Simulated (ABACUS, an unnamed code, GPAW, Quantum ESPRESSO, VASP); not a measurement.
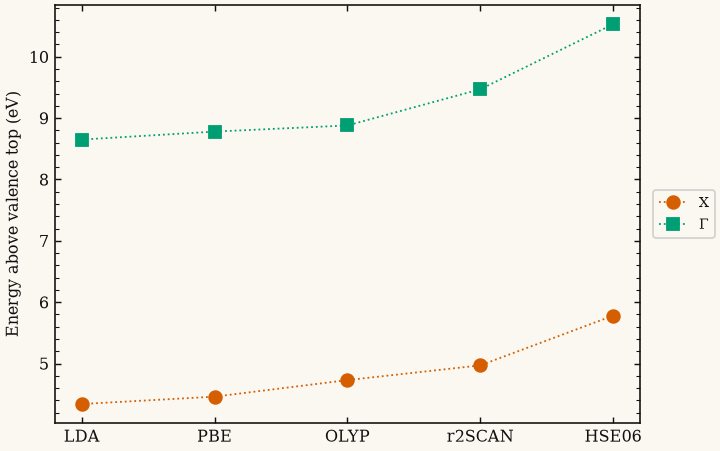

Lowest conduction level at each named k point, counted from the valence-band top at Γ, by several methods on one cell of zincblende BN, space group F-43m, 2 atoms in the primitive cell; cubic a = 3.626 Å. All runs are without spin-orbit coupling and carry no moments.

```csv
method,program,X (eV),Γ (eV)
LDA,unnamed-code LAPW,4.34,8.65
PBE,unnamed code (PAW made for the crystal),4.46,8.78
OLYP,ABACUS,4.73,8.88
r2SCAN,Quantum ESPRESSO,4.97,9.47
HSE06,VASP,5.78,10.53
```

**What does G0W0@LDA give? It was run as: LDA, the program's PAW data sets (release 1.2.1) made for this functional, 8×8×8 k mesh, 600 eV cutoff, Fermi-Dirac smearing of 0.001 eV (GPAW 26.7.0), G0W0 with response cutoff 150 eV, frequency model plasmon pole and response bands 49, extrapolated in the response cutoff.**

It starts from LDA, whose row gives 4.34 eV at X in another program. G0W0@LDA gives 6.12 eV at X and 10.99 eV at Γ, which is +1.78 eV from LDA at X.

**How do the methods rank at X?**

From low to high: LDA 4.34, PBE 4.46, OLYP 4.73, r2SCAN 4.97, HSE06 5.78, G0W0@LDA 6.12 eV.

**Do the methods agree on which of these conduction levels is lowest?**

Yes: all put it at X.

Settings. LDA: all-electron LAPW, 10×10×10 k mesh, Gaussian smearing of 0.1 eV (unnamed code). PBE: PAW data sets made for the crystal, 10×10×10 k mesh, Fermi-Dirac smearing of 0.05 eV (unnamed code). OLYP: PseudoDojo NC SR 0.5 PBE stringent, 10×10×10 k mesh, 1143 eV cutoff, Fermi-Dirac smearing of 0.05 eV (ABACUS). r2SCAN: SG15 PBE 1.2, 10×10×10 k mesh, 1197 eV cutoff, Fermi-Dirac smearing of 0.05 eV (Quantum ESPRESSO). HSE06: VASP PAW PBE potentials, release 64 (N, B), 8×8×8 k mesh, 600 eV cutoff, Gaussian smearing of 0.01 eV (VASP 6.6.1).

These are six of the 50 methods that were run on this cell. The runs come from different programs and meshes, which adds differences of its own. The usual form of BN is layered hexagonal. LDA, GGA and most meta-GGA functionals understate gaps. OLYP and r2SCAN: the potentials were made for another functional. HSE06: the PAW data sets were made with another functional. G0W0@LDA: the k mesh is coarse. G0W0@LDA: the quasiparticle gap is taken among the few k points that were corrected. G0W0@LDA: the long-wavelength limit can be off by a per cent or two.

Wall time of the runs with 2 atoms in the input: PBE single point in the unnamed code, 3 s on one thread; LDA band structure in the unnamed code, 42 s on one thread. They ran on various Arm Neoverse and Intel Xeon processors. The hosts were shared with other jobs. The unnamed code was a development build. Quantum ESPRESSO was version 7.5.
